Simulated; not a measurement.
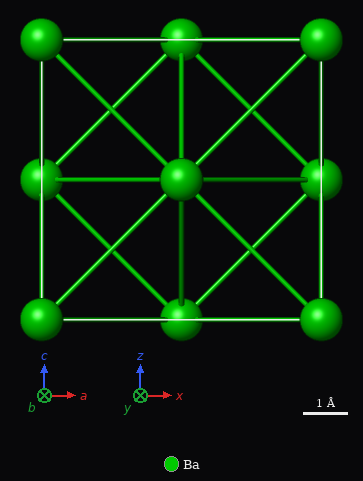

Energy scan for a crystal of Ba (Fm-3m), in which the cell is strained in shear in the xz plane, with the atoms kept at their fractional coordinates. x, y and z are the Cartesian axes of the input. The picture shows the reference cell. Style: ball-and-stick. Shown: the conventional cell (4 times the calculation's cell), along the b axis. Lengths and directions refer to the drawn axes.

Method: DFT LDA, scalar-relativistic, plane waves, PAW. Set-up: plane-wave cutoff 420 eV; k-point mesh 14 × 14 × 14; occupations gaussian; smearing width 0.15 eV; no spin polarisation. Energies (free energies at the smearing named) are counted from the cell as listed in its source, which wasn't relaxed.

```
Ba
1.0
     0.00000    3.23267    3.23267
     3.23267    0.00000    3.23267
     3.23267    3.23267    0.00000
Ba
1
Direct
  0.00000 0.00000 0.00000
```

What energies does the calculation give (the strain: −0.0200, −0.0150, −0.0100, −0.0050, 0.0000, 0.0050, 0.0100, 0.0150, 0.0175, 0.0200)?

Answer.
| engineering shear strain | ΔE (meV/atom) |
| --- | --- |
| −0.0200 | 0.59 |
| −0.0150 | 0.33 |
| −0.0100 | 0.15 |
| −0.0050 | 0.04 |
| 0.0000 | 0.00 |
| 0.0050 | 0.04 |
| 0.0100 | 0.15 |
| 0.0150 | 0.33 |
| 0.0175 | 0.45 |
| 0.0200 | 0.59 |

Points that are alike by symmetry were computed once.

The lowest computed point lies at the strain 0.00 (0.00 meV/atom). At the ends of the scan the energy is 0.59 meV/atom (−0.02) and 0.59 meV/atom (0.02). The unrelaxed reference is under a pressure of −1.6 GPa. The distortion takes the space group from Fm-3m to Immm. At the strain −0.02 the cell of the drawing goes β 90.0° → 91.1°.

The computed profile (hollow markers are points alike by symmetry):

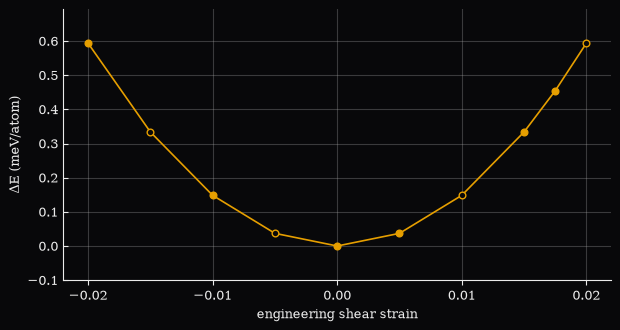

Run times: 6 of the runs behind this (LDA single point) took 7.1 to 31 s of wall time each (median 29 s), on one thread (processor not recorded). The program was a development build.
